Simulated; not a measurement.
Consider AlAs.

The calculation's input:

```
crystal:
  lattice:
    - [4.002394052, 0.0, 0.0]
    - [-2.001197026, 3.466174925, 0.0]
    - [0.0, 0.0, 6.577805]
  atoms:
    - { symbol: Al, position: [0.33333333, 0.66666667, 0.000683] }
    - { symbol: Al, position: [0.66666667, 0.33333333, 0.500683] }
    - { symbol: As, position: [0.33333333, 0.66666667, 0.375317] }
    - { symbol: As, position: [0.66666667, 0.33333333, 0.875317] }
basis:
  ecutwfc: 420
kpoints:
  mp_grid: { grid: [9, 9, 4] }
hamiltonian:
  xc: pbe
scf:
  occupations: { method: gaussian, width: 0.02 }
output:
  forces: true
  stress: true
  eigenvalues: true
  write_density: true
  write_potential: true
  elf: true
  volumetric_format: npy
relax:
  adjacent_minimum: "off"
  f_tol: 0.01
  max_steps: 40
```

Command:

```sh
dft run input.yaml --threads 1 --pin off --max-ram 2560MiB --backend cpu --events-out ev --progress --plain --runs-dir out
```

Below, planes, directions and counts refer to the conventional cell (a = 4.00 Å, b = 4.00 Å, c = 6.58 Å, α = 90.00°, β = 90.00°, γ = 120.00°).

The fields are those of the run's last geometry, not of the input's.

Space group P6₃mc; a cell that goes back to a database of computed crystals (as listed there, or changed since), not necessarily the ambient phase; computed pressure about 2 GPa in this cell.

Level of theory: DFT PBE, scalar-relativistic, plane waves, PAW.

**What can the converged valence pseudo-density and electron localisation function tell about the bonding?**

Al–As (2.46 Å): ρ is about 0.47 e/Å³ halfway; the ELF peaks at about 0.90 between the atoms; a covalent bond.

**Does the calculation make it a metal, or give it a gap?**

It is gapped, with a Kohn–Sham gap of 1.8 eV at the computed k-points, an upper bound to the gap of this method.

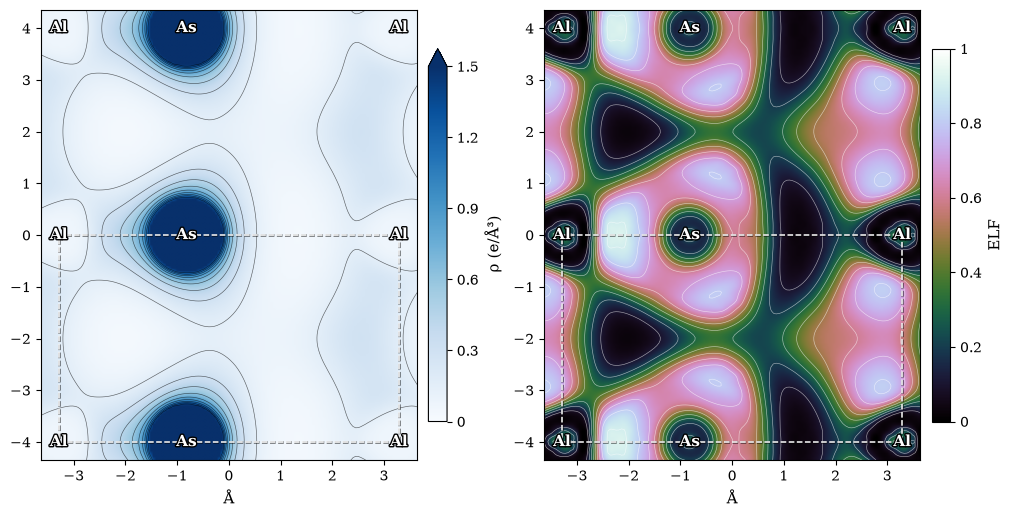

Computed valence pseudo-density and electron localisation function on the (11̄0) plane of the conventional cell, in this order. 

Core electrons are frozen (PAW), and the valence fields are smoothed inside the atomic spheres.

Timing: the PBE relaxation behind this (4 atoms in its input) took 10 s of wall time on one thread of Arm Neoverse V2. The host was shared, and the program was a development build.
